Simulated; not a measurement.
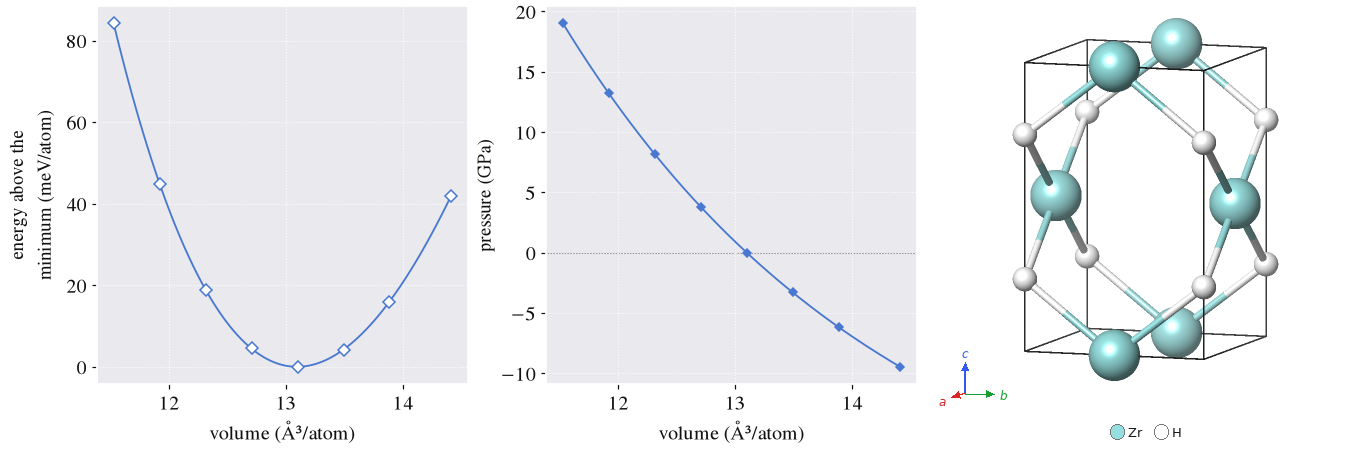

The figure shows the energy above the minimum and pressure against volume for ZrH, space group P4_2/mmc (No. 131). The conventional cell is drawn beside the plot.

Starting cell:
```xyz
4
Lattice="3.2430 0.0000 0.0000 0.0000 3.2430 0.0000 0.0000 0.0000 4.9825" Properties=species:S:1:pos:R:3 pbc="T T T"
Zr    0.0000    1.6215    0.0000
Zr    1.6215    0.0000    2.4912
H     0.0000    0.0000    3.7369
H     0.0000    0.0000    1.2456
```

Computed with an electronic-structure code: third-order Birch-Murnaghan fit to density functional energies at scaled volumes of the given relaxed cell, shape and atoms relaxed at each volume; energies count from the fitted minimum; plane waves with PAW datasets, Γ-centred k mesh. Level: r2SCAN, no spin polarisation.

```
       setting     value
   wave cutoff    500 eV
        k mesh   14×14×8
   occupations  Gaussian
smearing width    0.1 eV
```

Q: Give the fitted equation-of-state parameters.

A: A third-order Birch–Murnaghan fit gives V0 = 13.10 Å³/atom, B0 = 118 GPa and B′ = 3.7.

Q: Read off the course of the pressure.

A: It falls from 19.01 GPa at volume 11.528 Å³/atom to −9.46 GPa at 14.410 Å³/atom, and changes sign near 13.10 Å³/atom.

The computed values:

```tsv
volume (Å³/atom)	energy above the minimum (meV/atom)	pressure (GPa)
11.528	84.2	19.01
11.921	44.9	13.20
12.314	18.9	8.16
12.707	4.5	3.79
13.100	0.0	0.00
13.493	4.2	-3.30
13.886	16.0	-6.18
14.410	41.8	-9.46
```

Wall-clock times with 4 atoms in the input, where recorded: r2SCAN fixed-volume relaxation (7 runs), 66 to 94 s each; r2SCAN cell relaxation, 1.7 min. They ran on one thread of Arm Neoverse V1. Launch command: `dft run input.yaml --threads 1 --pin off --max-ram 2560MiB --backend cpu --events-out ev --progress --plain --runs-dir out`. Each time covers all that its run computed. The hosts were shared, and the program was a development build.
